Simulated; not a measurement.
Given this structure:

```
Rh
1.0
     2.68920    0.00000    0.00000
     0.00000    2.68920    0.00000
     0.00000    0.00000    3.61294
Rh
2
Direct
  0.00000 0.00000 0.00000
  0.50000 0.50000 0.50000
```

What would you see if this were drawn?

The element is rhodium. It belongs to space group I4/mmm (No. 139) and has a body-centred tetragonal lattice. The cell holds two atoms. Around each Rh lie twelve Rh in a cuboctahedral arrangement at 2.62 to 2.69 Å. The bonds build a three-dimensional framework.

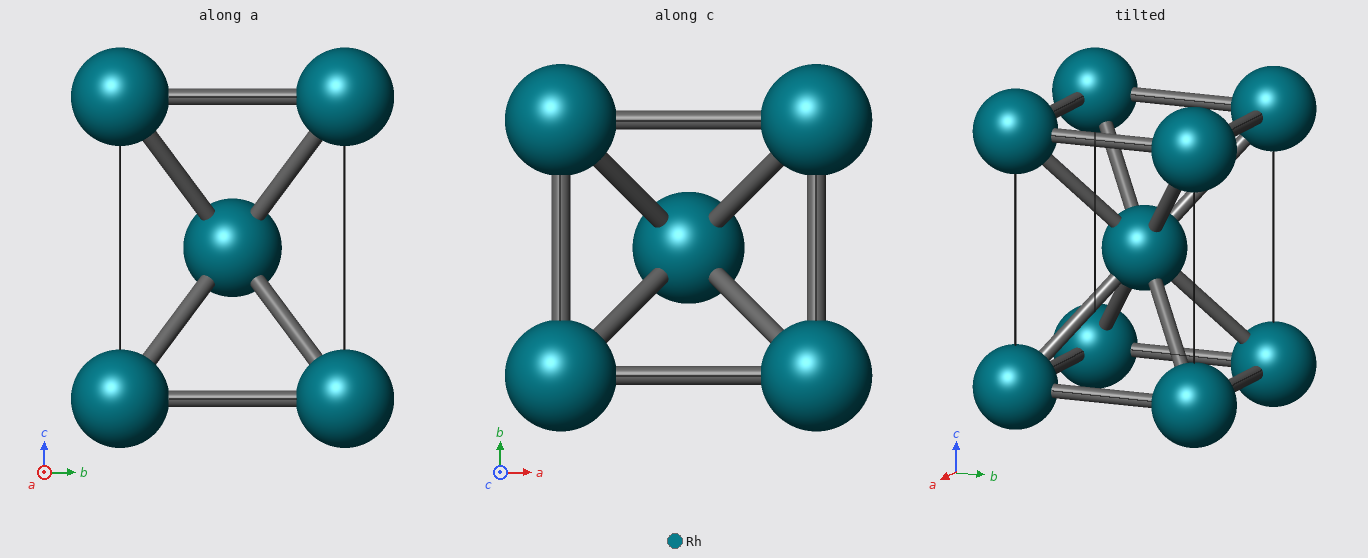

The image is a ball-and-stick drawing of a crystal, viewed along the a axis, along the c axis and slightly off an axis. The wireframe shows the conventional unit cell. Colours: rhodium blue.

The structure comes from a structure as deposited in the Crystallography Open Database. The cell was then strained or its atoms displaced on purpose. A calculation with the program used it as input.

At this level of theory the run's own cell isn't at rest (compressed, at 23 GPa), so its distances can differ from those at equilibrium, the more so the softer the solid.

The PBE single point behind this took 8.8 s of wall time on one thread of Arm Neoverse V1, with a peak memory of 0.41 GiB. The command was `dft run input.yaml --threads 1 --pin off --max-ram 2560MiB --backend cpu --events-out ev --progress --plain --runs-dir out`. The host was shared with other jobs. The program was a development build.
